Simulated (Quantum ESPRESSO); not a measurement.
# Wannier calculation, with input and output: Bi (part 1 of 2)

System: Bi (Im-3m, 1 atom in the cell).
Method: Kohn-Sham DFT of a periodic cell, PBE, spin-orbit coupling, PseudoDojo 0.4 FR PBE stringent, no spin polarisation (Quantum ESPRESSO 7.5).

The structure derives from a Materials Project entry.

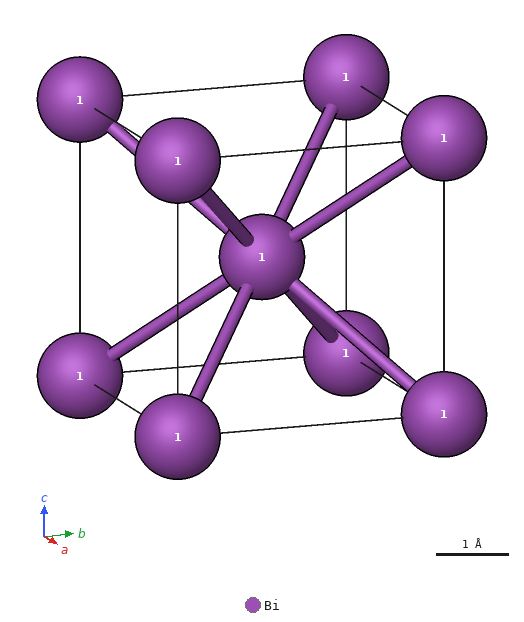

Figure 1. The structure (ball-and-stick view of the cell 2 times as large as that of the calculation, set on its symmetry axes, seen slightly off an axis; atoms are numbered from 1 in the order of the input). Near neighbours in the crystal (not all of them lie inside the picture): Bi has 8 Bi at 3.43 Å.

Input
```
&CONTROL
  calculation = 'scf'
  prefix = 'pwscf'
  outdir = './tmp'
  pseudo_dir = './pseudo'
  tprnfor = .true.
  tstress = .true.
  disk_io = 'low'
/
&SYSTEM
  ibrav = 0
  nat = 1
  ntyp = 1
  ecutwfc = 90
  nbnd = 36
  occupations = 'smearing'
  smearing = 'fd'
  degauss = 0.00367493
  noncolin = .true.
  lspinorb = .true.
/
&ELECTRONS
  conv_thr = 2d-10
  electron_maxstep = 120
  mixing_beta = 0.5
/
ATOMIC_SPECIES
Bi   208.9804 Bi.upf
CELL_PARAMETERS bohr
  -3.7443610401    3.7443610401    3.7443610401
   3.7443610401   -3.7443610401    3.7443610401
   3.7443610401    3.7443610401   -3.7443610401
ATOMIC_POSITIONS bohr
Bi     0.0000000000    0.0000000000    0.0000000000
K_POINTS automatic
7 7 7 0 0 0
```

File pw2wan.in
```
&INPUTPP
  prefix = 'pwscf'
  outdir = './tmp'
  seedname = 'w'
  write_mmn = .true.
  write_amn = .true.
/
```

File bands.in
```
&CONTROL
  calculation = 'bands'
  prefix = 'pwscf'
  outdir = './tmp'
  pseudo_dir = './pseudo'
  disk_io = 'low'
/
&SYSTEM
  ibrav = 0
  nat = 1
  ntyp = 1
  ecutwfc = 90
  nbnd = 40
  occupations = 'smearing'
  smearing = 'fd'
  degauss = 0.00367493
  noncolin = .true.
  lspinorb = .true.
/
&ELECTRONS
  conv_thr = 1d-08
  electron_maxstep = 120
  mixing_beta = 0.5
  diago_full_acc = .true.
/
ATOMIC_SPECIES
Bi   208.9804 Bi.upf
CELL_PARAMETERS bohr
  -3.7443610401    3.7443610401    3.7443610401
   3.7443610401   -3.7443610401    3.7443610401
   3.7443610401    3.7443610401   -3.7443610401
ATOMIC_POSITIONS bohr
Bi     0.0000000000    0.0000000000    0.0000000000
K_POINTS crystal
56
  0.00000000   0.00000000   0.00000000 1
  0.04166700  -0.04166700   0.04166700 1
  0.08333300  -0.08333300   0.08333300 1
  0.12500000  -0.12500000   0.12500000 1
  0.16666700  -0.16666700   0.16666700 1
  0.20833300  -0.20833300   0.20833300 1
  0.25000000  -0.25000000   0.25000000 1
  0.29166700  -0.29166700   0.29166700 1
  0.33333300  -0.33333300   0.33333300 1
  0.37500000  -0.37500000   0.37500000 1
  0.41666700  -0.41666700   0.41666700 1
  0.45833300  -0.45833300   0.45833300 1
  0.50000000  -0.50000000   0.50000000 1
  0.43750000  -0.43750000   0.50000000 1
  0.37500000  -0.37500000   0.50000000 1
  0.31250000  -0.31250000   0.50000000 1
  0.25000000  -0.25000000   0.50000000 1
  0.18750000  -0.18750000   0.50000000 1
  0.12500000  -0.12500000   0.50000000 1
  0.06250000  -0.06250000   0.50000000 1
  0.00000000   0.00000000   0.50000000 1
  0.00000000   0.00000000   0.43750000 1
  0.00000000   0.00000000   0.37500000 1
  0.00000000   0.00000000   0.31250000 1
  0.00000000   0.00000000   0.25000000 1
  0.00000000   0.00000000   0.18750000 1
  0.00000000   0.00000000   0.12500000 1
  0.00000000   0.00000000   0.06250000 1
  0.00000000   0.00000000   0.00000000 1
  0.02500000   0.02500000   0.02500000 1
  0.05000000   0.05000000   0.05000000 1
  0.07500000   0.07500000   0.07500000 1
  0.10000000   0.10000000   0.10000000 1
  0.12500000   0.12500000   0.12500000 1
  0.15000000   0.15000000   0.15000000 1
  0.17500000   0.17500000   0.17500000 1
  0.20000000   0.20000000   0.20000000 1
  0.22500000   0.22500000   0.22500000 1
  0.25000000   0.25000000   0.25000000 1
  0.27500000   0.17500000   0.27500000 1
  0.30000000   0.10000000   0.30000000 1
  0.32500000   0.02500000   0.32500000 1
  0.35000000  -0.05000000   0.35000000 1
  0.37500000  -0.12500000   0.37500000 1
  0.40000000  -0.20000000   0.40000000 1
  0.42500000  -0.27500000   0.42500000 1
  0.45000000  -0.35000000   0.45000000 1
  0.47500000  -0.42500000   0.47500000 1
  0.50000000  -0.50000000   0.50000000 1
  0.25000000   0.25000000   0.25000000 1
  0.20833300   0.20833300   0.29166700 1
  0.16666700   0.16666700   0.33333300 1
  0.12500000   0.12500000   0.37500000 1
  0.08333300   0.08333300   0.41666700 1
  0.04166700   0.04166700   0.45833300 1
  0.00000000   0.00000000   0.50000000 1
```

Launch command:
```bash
OMP_NUM_THREADS=1 pw.x -in pw.in > pw.out
OMP_NUM_THREADS=1 pw.x -in nscf.in > nscf.out
wannier90.x -pp w
OMP_NUM_THREADS=1 pw2wannier90.x -in pw2wan.in > pw2wan.out
wannier90.x w
OMP_NUM_THREADS=1 pw.x -in bands.in > bands.out
```

Log
```
This program is part of the open-source Quantum ESPRESSO suite
     for quantum simulation of materials; please cite
         "P. Giannozzi et al., J. Phys.:Condens. Matter 21 395502 (2009);
         "P. Giannozzi et al., J. Phys.:Condens. Matter 29 465901 (2017);
         "P. Giannozzi et al., J. Chem. Phys. 152 154105 (2020);
          URL
     in publications or presentations arising from this work. More details at

     Message from routine setup:
     using ibrav=0 with symmetry is DISCOURAGED, use correct ibrav instead

     G-vector sticks info
     --------------------
     sticks:   dense  smooth     PW     G-vecs:    dense   smooth      PW
     Sum        1137    1137    337                24295    24295    3925

     Using Slab Decomposition

     bravais-lattice index     =            0
     lattice parameter (alat)  =       6.4854  a.u.
     unit-cell volume          =     209.9874 (a.u.)^3
     number of atoms/cell      =            1
     number of atomic types    =            1
     number of electrons       =        23.00
     number of Kohn-Sham states=           36
     kinetic-energy cutoff     =      90.0000  Ry
     charge density cutoff     =     360.0000  Ry
     scf convergence threshold =      2.0E-10
     mixing beta               =       0.5000
     number of iterations used =            8  plain     mixing
     Exchange-correlation= PBE
                           (   1   4   3   4   0   0   0)
     Non magnetic calculation with spin-orbit

     celldm(1)=   6.485424  celldm(2)=   0.000000  celldm(3)=   0.000000
     celldm(4)=   0.000000  celldm(5)=   0.000000  celldm(6)=   0.000000

     crystal axes: (cart. coord. in units of alat)
               a(1) = (  -0.577350   0.577350   0.577350 )
               a(2) = (   0.577350  -0.577350   0.577350 )
               a(3) = (   0.577350   0.577350  -0.577350 )

     reciprocal axes: (cart. coord. in units 2 pi/alat)
               b(1) = ( -0.000000  0.866025  0.866025 )
               b(2) = (  0.866025 -0.000000  0.866025 )
               b(3) = (  0.866025  0.866025  0.000000 )

     PseudoPot. # 1 for Bi read from file:
     Bi.upf
     Pseudo is Norm-conserving + core correction, Zval = 23.0
     Generated using ONCVPSP code by D. R. Hamann
     Using radial grid of 1562 points, 10 beta functions with:
                l(1) =   0
                l(2) =   0
                l(3) =   1
                l(4) =   1
                l(5) =   1
                l(6) =   1
                l(7) =   2
                l(8) =   2
                l(9) =   2
               l(10) =   2

     atomic species   valence    mass     pseudopotential
     Bi               23.00   208.98040     Bi( 1.00)

     48 Sym. Ops., with inversion, found

   Cartesian axes

     site n.     atom                  positions (alat units)
         1        Bi     tau(   1) = (   0.0000000   0.0000000   0.0000000  )

     number of k points=    20  Fermi-Dirac smearing, width (Ry)=  0.0037
                       cart. coord. in units 2pi/alat
        k(    1) = (   0.0000000   0.0000000   0.0000000), wk =   0.0029155
        k(    2) = (   0.1237179   0.1237179   0.0000000), wk =   0.0349854
        k(    3) = (   0.2474358   0.2474358   0.0000000), wk =   0.0349854
        k(    4) = (   0.3711537   0.3711537   0.0000000), wk =   0.0349854
        k(    5) = (   0.2474358   0.1237179   0.1237179), wk =   0.0699708
        k(    6) = (   0.3711537   0.2474358   0.1237179), wk =   0.1399417
        k(    7) = (   0.4948717   0.3711537   0.1237179), wk =   0.0699708
        k(    8) = (   0.4948717   0.2474358   0.2474358), wk =   0.0699708
        k(    9) = (   0.2474358   0.2474358   0.2474358), wk =   0.0233236
        k(   10) = (   0.3711537   0.3711537   0.2474358), wk =   0.0699708
        k(   11) = (  -0.0000000  -0.0000000   0.2474358), wk =   0.0174927
        k(   12) = (   0.4948717   0.3711537   0.3711537), wk =   0.0233236
        k(   13) = (  -0.0000000  -0.1237179   0.3711537), wk =   0.0699708
        k(   14) = (  -0.0000000  -0.2474358   0.4948717), wk =   0.0699708
        k(   15) = (   0.1237179  -0.1237179   0.4948717), wk =   0.0699708
        k(   16) = (  -0.7423075  -0.2474358  -0.2474358), wk =   0.0699708
        k(   17) = (  -0.0000000  -0.0000000   0.4948717), wk =   0.0174927
        k(   18) = (  -0.0000000  -0.1237179   0.6185896), wk =   0.0699708
        k(   19) = (  -0.7423075  -0.1237179  -0.1237179), wk =   0.0233236
        k(   20) = (  -0.0000000  -0.0000000   0.7423075), wk =   0.0174927

     Dense  grid:    24295 G-vectors     FFT dimensions: (  40,  40,  40)

     Initial potential from superposition of free atoms

     starting charge      22.9989, renormalised to      23.0000
     Starting wfcs are   26 randomized atomic wfcs +   10 random wfcs

     Self-consistent Calculation

     iteration #  1     ecut=    90.00 Ry     beta= 0.50
     Davidson diagonalization with overlap
     ethr =  1.00E-02,  avg # of iterations =  4.5

     Threshold (ethr) on eigenvalues was too large:
     Diagonalizing with lowered threshold

     Davidson diagonalization with overlap
     ethr =  2.40E-06,  avg # of iterations =  8.8

     total energy              =    -465.00560756 Ry
     estimated scf accuracy    <       0.00057034 Ry

     iteration #  2     ecut=    90.00 Ry     beta= 0.50
     Davidson diagonalization with overlap
     ethr =  2.48E-06,  avg # of iterations =  2.0

     total energy              =    -465.00570801 Ry
     estimated scf accuracy    <       0.00006982 Ry

     iteration #  3     ecut=    90.00 Ry     beta= 0.50
     Davidson diagonalization with overlap
     ethr =  3.04E-07,  avg # of iterations =  1.2

     total energy              =    -465.00571804 Ry
     estimated scf accuracy    <       0.00001109 Ry

     iteration #  4     ecut=    90.00 Ry     beta= 0.50
     Davidson diagonalization with overlap
     ethr =  4.82E-08,  avg # of iterations =  2.0

     total energy              =    -465.00571892 Ry
     estimated scf accuracy    <       0.00000010 Ry

     iteration #  5     ecut=    90.00 Ry     beta= 0.50
     Davidson diagonalization with overlap
     ethr =  4.13E-10,  avg # of iterations =  2.1

     total energy              =    -465.00571894 Ry
     estimated scf accuracy    <       0.00000001 Ry

     iteration #  6     ecut=    90.00 Ry     beta= 0.50
     Davidson diagonalization with overlap
     ethr =  5.19E-11,  avg # of iterations =  2.0

     total energy              =    -465.00571894 Ry
     estimated scf accuracy    <          4.4E-10 Ry

     iteration #  7     ecut=    90.00 Ry     beta= 0.50
     Davidson diagonalization with overlap
     ethr =  1.93E-12,  avg # of iterations =  2.2

     End of self-consistent calculation

          k = 0.0000 0.0000 0.0000 (  3043 PWs)   bands (ev):

  -139.0351-139.0351 -95.6226 -95.6226 -70.9867 -70.9867 -70.9867 -70.9867
   -10.6529 -10.6529 -10.6529 -10.6529  -7.7370  -7.7370  -7.6455  -7.6455
    -7.6455  -7.6455   0.4253   0.4253  16.2579  16.2579  20.1012  20.1012
    20.1012  20.1012  23.0889  23.0889  24.2339  24.2339  24.2339  24.2339
    24.2339  24.2339  25.4454  25.4454

          k = 0.1237 0.1237 0.0000 (  3024 PWs)   bands (ev):

  -139.0351-139.0351 -95.6227 -95.6227 -70.9871 -70.9871 -70.9868 -70.9868
   -10.6509 -10.6509 -10.6424 -10.6424  -7.7210  -7.7210  -7.6527  -7.6527
    -7.6318  -7.6318   0.7955   0.7955  15.0055  15.0055  17.8421  17.8421
    19.3767  19.3767  22.1906  22.1906  23.0969  23.0969  23.9642  23.9642
    25.0673  25.0673  26.8121  26.8121

          k = 0.2474 0.2474 0.0000 (  3006 PWs)   bands (ev):

  -139.0351-139.0351 -95.6228 -95.6228 -70.9880 -70.9880 -70.9870 -70.9870
   -10.6468 -10.6468 -10.6202 -10.6202  -7.7001  -7.7001  -7.6581  -7.6581
    -7.5952  -7.5952   1.8539   1.8539  11.8310  11.8310  16.0030  16.0030
    18.2850  18.2850  20.6669  20.6669  22.0528  22.0528  24.5321  24.5321
    26.2051  26.2051  29.5707  29.5707

          k = 0.3712 0.3712 0.0000 (  3042 PWs)   bands (ev):

  -139.0351-139.0351 -95.6228 -95.6228 -70.9887 -70.9887 -70.9871 -70.9871
   -10.6439 -10.6439 -10.6035 -10.6035  -7.7061  -7.7061  -7.6447  -7.6447
    -7.5594  -7.5594   3.2106   3.2106   9.0736   9.0736  15.0939  15.0939
    17.6279  17.6279  19.9592  19.9592  21.5306  21.5306  25.7228  25.7228
    27.1611  27.1611  30.7274  30.7274

          k = 0.2474 0.1237 0.1237 (  3021 PWs)   bands (ev):

  -139.0351-139.0351 -95.6227 -95.6227 -70.9877 -70.9877 -70.9870 -70.9870
   -10.6467 -10.6467 -10.6272 -10.6272  -7.6991  -7.6991  -7.6609  -7.6609
    -7.6083  -7.6083   1.5128   1.5128  13.0046  13.0046  15.9277  15.9277
    17.9136  17.9136  22.0585  22.0585  22.6829  22.6829  24.5809  24.5809
    25.8410  25.8410  27.3943  27.3943

          k = 0.3712 0.2474 0.1237 (  3037 PWs)   bands (ev):

  -139.0351-139.0351 -95.6228 -95.6228 -70.9884 -70.9884 -70.9872 -70.9872
   -10.6412 -10.6412 -10.6096 -10.6096  -7.6929  -7.6929  -7.6501  -7.6501
    -7.5783  -7.5783   2.7763   2.7763  10.3758  10.3758  14.1237  14.1237
    16.9249  16.9249  21.3351  21.3351  23.4340  23.4340  24.4619  24.4619
    27.5450  27.5450  28.9531  28.9531

          k = 0.4949 0.3712 0.1237 (  3022 PWs)   bands (ev):

  -139.0351-139.0351 -95.6228 -95.6228 -70.9887 -70.9887 -70.9873 -70.9873
   -10.6389 -10.6389 -10.6021 -10.6021  -7.6977  -7.6977  -7.6379  -7.6379
    -7.5644  -7.5644   3.6633   3.6633   8.9070   8.9070  13.5333  13.5333
    16.5889  16.5889  21.0359  21.0359  23.6527  23.6527  25.2555  25.2555
    26.4215  26.4215  31.4334  31.4334

          k = 0.4949 0.2474 0.2474 (  3030 PWs)   bands (ev):

  -139.0351-139.0351 -95.6229 -95.6229 -70.9886 -70.9886 -70.9875 -70.9875
   -10.6334 -10.6334 -10.6038 -10.6038  -7.6870  -7.6870  -7.6271  -7.6271
    -7.5828  -7.5828   3.7883   3.7883   9.7274   9.7274  11.7151  11.7151
    16.2591  16.2591  22.1758  22.1758  23.7995  23.7995  25.7514  25.7514
    28.0676  28.0676  28.4335  28.4335

          k = 0.2474 0.2474 0.2474 (  3025 PWs)   bands (ev):

  -139.0351-139.0351 -95.6228 -95.6228 -70.9882 -70.9882 -70.9871 -70.9871
   -10.6417 -10.6417 -10.6144 -10.6144  -7.6834  -7.6834  -7.6666  -7.6666
    -7.5823  -7.5823   2.4807   2.4807  11.1253  11.1253  14.3678  14.3678
    15.4541  15.4541  23.8133  23.8133  25.2390  25.2390  25.7670  25.7670
    26.4436  26.4436  27.2820  27.2820

          k = 0.3712 0.3712 0.2474 (  3006 PWs)   bands (ev):

  -139.0351-139.0351 -95.6228 -95.6228 -70.9885 -70.9885 -70.9874 -70.9874
   -10.6341 -10.6341 -10.6072 -10.6072  -7.6793  -7.6793  -7.6466  -7.6466
    -7.5788  -7.5788   3.5994   3.5994   9.6867   9.6867  12.7354  12.7354
    14.3720  14.3720  24.2515  24.2515  25.7296  25.7296  26.9518  26.9518
    27.8108  27.8108  29.8572  29.8572

          k =-0.0000-0.0000 0.2474 (  3035 PWs)   bands (ev):

  -139.0351-139.0351 -95.6227 -95.6227 -70.9872 -70.9872 -70.9871 -70.9871
   -10.6432 -10.6432 -10.6383 -10.6383  -7.7017  -7.7017  -7.6491  -7.6491
    -7.6342  -7.6342   1.1611   1.1611  14.3700  14.3700  16.7807  16.7807
    17.8392  17.8392  21.3048  21.3048  23.7555  23.7555  24.2252  24.2252
    25.5880  25.5880  25.9359  25.9359

          k = 0.4949 0.3712 0.3712 (  3015 PWs)   bands (ev):

  -139.0351-139.0351 -95.6228 -95.6228 -70.9883 -70.9883 -70.9877 -70.9877
   -10.6262 -10.6262 -10.6102 -10.6102  -7.6682  -7.6682  -7.6301  -7.6301
    -7.6003  -7.6003   3.9990   3.9990  10.1091  10.1091  11.3559  11.3559
    13.4360  13.4360  25.7048  25.7048  27.5775  27.5775  27.8044  27.8044
    29.6446  29.6446  29.7868  29.7869

          k =-0.0000-0.1237 0.3712 (  3037 PWs)   bands (ev):
```

Run time: the Quantum ESPRESSO run behind this needed 8.3 min of wall time on one thread of Arm Neoverse V2. The host was shared with other jobs.
